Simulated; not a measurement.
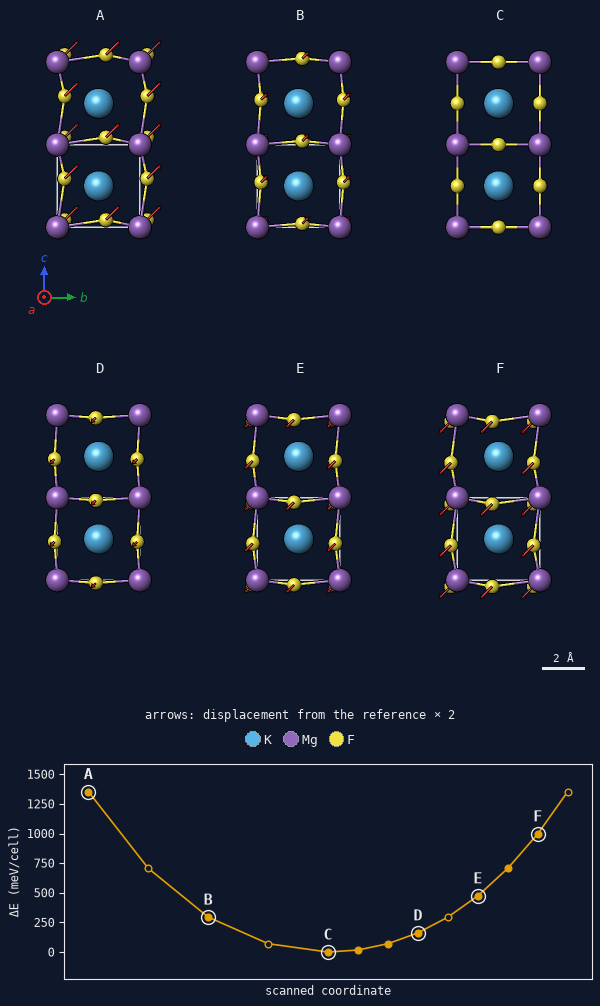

Frames of a one-coordinate scan of solid KMgF$_{3}$ (Pm-3m). Hollow markers are points alike by symmetry, not computed again. The picture is a ball-and-stick view of the cell of the calculation, repeated 2 × 1 × 2 with one cell outlined, seen along the a axis. Red arrows: displacements from the reference.

These are results of DFT PBEsol, scalar-relativistic, plane waves, PAW, not measurements. Settings: plane-wave cutoff 420 eV; k-point mesh 6 × 6 × 6; occupations gaussian; smearing width 0.05 eV; no spin polarisation. Energies (free energies at the smearing named) are counted from the cell as listed in its source, which wasn't relaxed.

What is being scanned?

The whole F sublattice is shifted rigidly, towards the nearest copy of atom 1 (K) at 2.818 Å, all else fixed. In the frames the displacement is −0.50 Å (A), −0.25 Å (B), 0.00 Å (C), 0.1875 Å (D), 0.3125 Å (E), 0.4375 Å (F). Of the computed points the lowest is at the displacement 0.00 Å, 0 meV/cell. The end points stand at 1354 meV/cell (−0.50 Å) and 1354 meV/cell (0.50 Å). A fit over the points gives a curvature at zero of about 9 eV/Å² per cell. The well is symmetric. At the highest point the shortest interatomic distance is 1.68 Å, against 1.99 Å in the reference. The distortion takes the space group from Pm-3m to Amm2.

Run times: 9 of the runs behind this (PBEsol single point; inputs of 5 atoms) took 1.9 to 13 s of wall time each (median 7.9 s), on one thread of Arm Neoverse V1. Launch command: `dft run input.yaml --threads 1 --pin off --max-ram 2560MiB --backend cpu --events-out ev --progress --plain --runs-dir out`. The hosts were shared, so the times are rough. The program was a development build.
